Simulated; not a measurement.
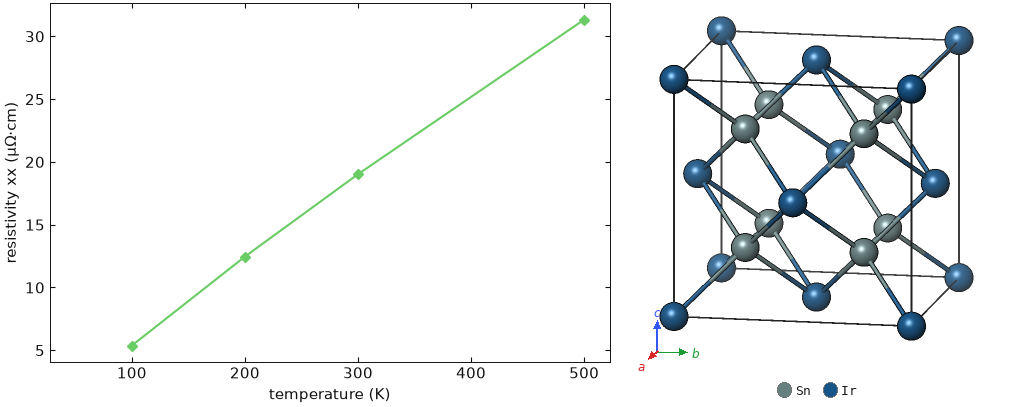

The picture above shows the resistivity xx against temperature for Sn₂Ir, space group Fm-3m (No. 225). The conventional cell is drawn beside the plot.

The given structure:
```
Sn Ir
1.0
     0.00000    3.21715    3.21715
     3.21715    0.00000    3.21715
     3.21715    3.21715    0.00000
Sn Ir
2 1
Direct
  0.25000 0.25000 0.25000
  0.75000 0.75000 0.75000
  0.00000 0.00000 0.00000
```

Calculation: plane-wave density functional theory, PAW datasets, Methfessel-Paxton smearing 0.2 eV: resistivity and Hall coefficient from the Boltzmann equation with scattering by harmonic phonons alone, displaced supercell. Level: PBE, no spin polarisation.

- PAW set: soft_2
- wave cutoff: 420 eV
- k mesh: 10×10×10
- supercell: (2, 2, 2)
- fine mesh: 20×20×20

The resistivity zz equals the resistivity xx.

The point at temperature 50 K is left out of the plot. What does the calculation give there?

| temperature (K) | resistivity xx (μΩ·cm) |
| --- | --- |
| 50 | 1.6 |

Note: no spin-orbit coupling, which matters for these elements; not converged in the fine mesh; small supercell, couplings not converged in it.

Run time: the PBE phonon run behind this took 4.6 min on 8 threads of Intel Xeon at 2.5 GHz (Skylake/Cascade Lake), with a peak memory of 5.5 GiB. The command was `dft run input.yaml --threads 8 --pin off --max-ram 15360MiB --backend cpu --events-out ev --progress --plain --runs-dir out`. The host was shared, and the program was a development build.
